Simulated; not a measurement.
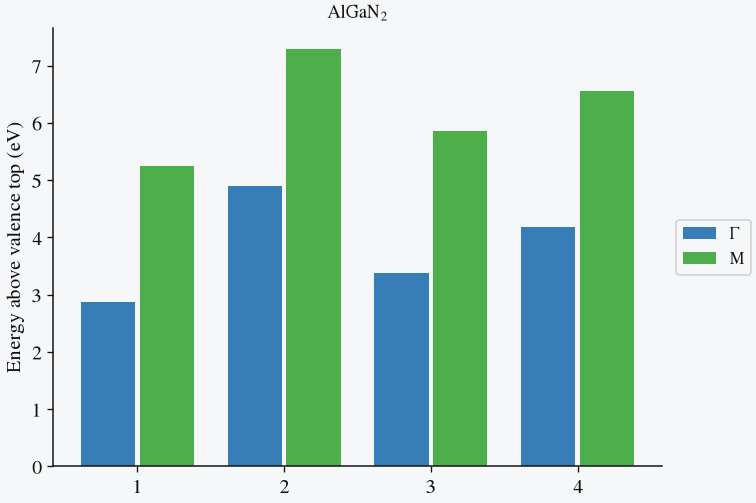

Lowest conduction level at each named k point, counted from the valence-band top at Γ, by several methods on one cell of AlGaN₂, space group P3m1, 4 atoms in the cell; a = 3.145 Å, c = 5.097 Å (hexagonal axes). All runs are without spin-orbit coupling and carry no moments. The cell is at 5 GPa in PBE.

### Which column is which method? They are r2SCAN, PBE, HSE06 and PBE0.

1 is PBE; 2 is PBE0; 3 is r2SCAN; 4 is HSE06.

| method | program | Γ (eV) | M (eV) |
| --- | --- | --- | --- |
| PBE | unnamed code | 2.88 | 5.25 |
| r2SCAN | unnamed code | 3.37 | 5.86 |
| HSE06 | unnamed code | 4.19 | 6.55 |
| PBE0 | unnamed code | 4.90 | 7.29 |

### Does HSE06 shift these levels rigidly from PBE?

The shifts are +1.31 eV at Γ and +1.30 eV at M: a spread of 0.01 eV on a mean of 1.31 eV, so one shift describes them well.

Settings. PBE: built-in PAW, 10×10×5 k mesh, 420 eV cutoff, Fermi-Dirac smearing of 0.05 eV. r2SCAN: built-in PAW, 10×10×5 k mesh, 500 eV cutoff, Fermi-Dirac smearing of 0.05 eV. HSE06: built-in PAW, 6×6×4 k mesh, 420 eV cutoff, Fermi-Dirac smearing of 0.05 eV. PBE0: built-in PAW, 6×6×4 k mesh, 420 eV cutoff, Fermi-Dirac smearing of 0.05 eV.

These are four of the 6 methods that were run on this cell. The cell comes from a database of computed structures, and whether it is the stable form of this composition wasn't checked. r2SCAN, HSE06 and PBE0: the PAW data sets were made with another functional. LDA, GGA and most meta-GGA functionals understate gaps.

Wall-clock times with 4 atoms in the input: r2SCAN single point, 6.4 s on one thread; PBE band structure, 6.5 s on one thread; PBE0 band structure, 39 s on one NVIDIA H100 GPU, with 2 threads; HSE06 band structure, 47 s on one NVIDIA H100 GPU, with 2 threads. They ran on 1 to 2 threads of AMD EPYC 7R13 (Zen 3) or Intel Xeon at 2.3 GHz, plus one NVIDIA H100 GPU for 2 of the runs. The times give a sense of scale, and aren't a controlled comparison. The hosts were shared with other jobs. The program was a development build.
